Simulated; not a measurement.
Consider CO2.

```
O C
1.0
     3.94945    0.00000    0.00000
     0.00000    3.94945    0.00000
     0.00000    0.00000    6.02812
O C
8 4
Direct
  0.33480 0.25000 0.62500
  0.83480 0.75000 0.12500
  0.16520 0.25000 0.12500
  0.66520 0.75000 0.62500
  0.25000 0.66520 0.37500
  0.75000 0.16520 0.87500
  0.75000 0.33480 0.37500
  0.25000 0.83480 0.87500
  0.00000 0.00000 0.00000
  0.50000 0.50000 0.50000
  0.00000 0.50000 0.25000
  0.50000 0.00000 0.75000
```

Space group I-42d; a cell that goes back to a database of computed crystals (as listed there, or changed since), not necessarily the ambient phase; not relaxed (largest force 0.6 eV/Å); computed pressure about −14 GPa in this cell.

Theory: Kohn-Sham DFT of a periodic cell, LDA, built-in PAW.

What can the converged valence pseudo-density and electron localisation function tell about the bonding?

C–O (1.40 Å): the density is about 2.1 e/Å³ at the midpoint; the ELF peaks at about 0.85 between the atoms (a shared but strongly polarised pair).

Does the calculation make it a metal, or give it a gap?

It is gapped, with a Kohn–Sham gap of 7.5 eV on the k-point mesh, an upper bound to the gap of this method.

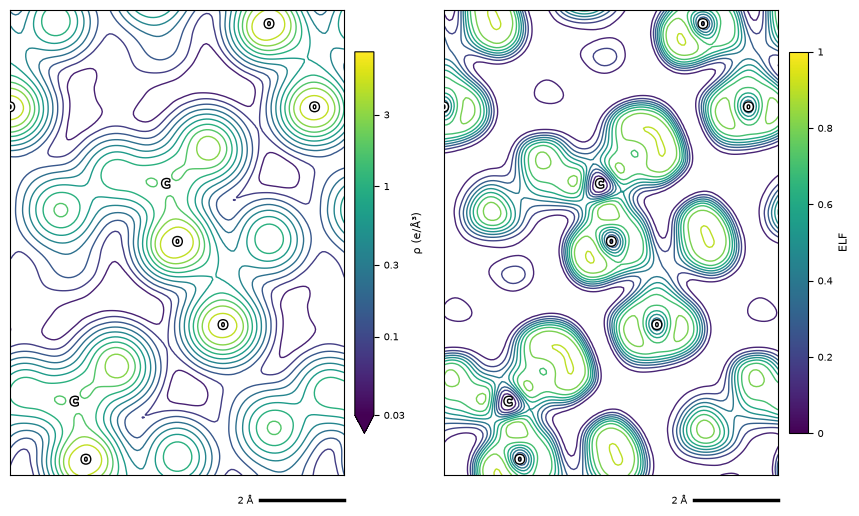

Computed valence pseudo-density and electron localisation function on the (111) plane of the conventional cell, in this order. Atoms just off the plane (O, 0.4 Å away and C, 0.5 Å away) can leave unmarked features too.

Time and hardware: a run of the LDA band structure behind this (6 atoms in its input) needed 17 s (wall time) on one thread of Intel Xeon at 2.3 GHz, with a peak memory of 0.43 GiB. The command was `dft run input.yaml --threads 1 --pin off --max-ram 3584MiB --backend cpu --events-out ev --progress --plain --runs-dir out`. The host was shared with other jobs. The program was a development build.
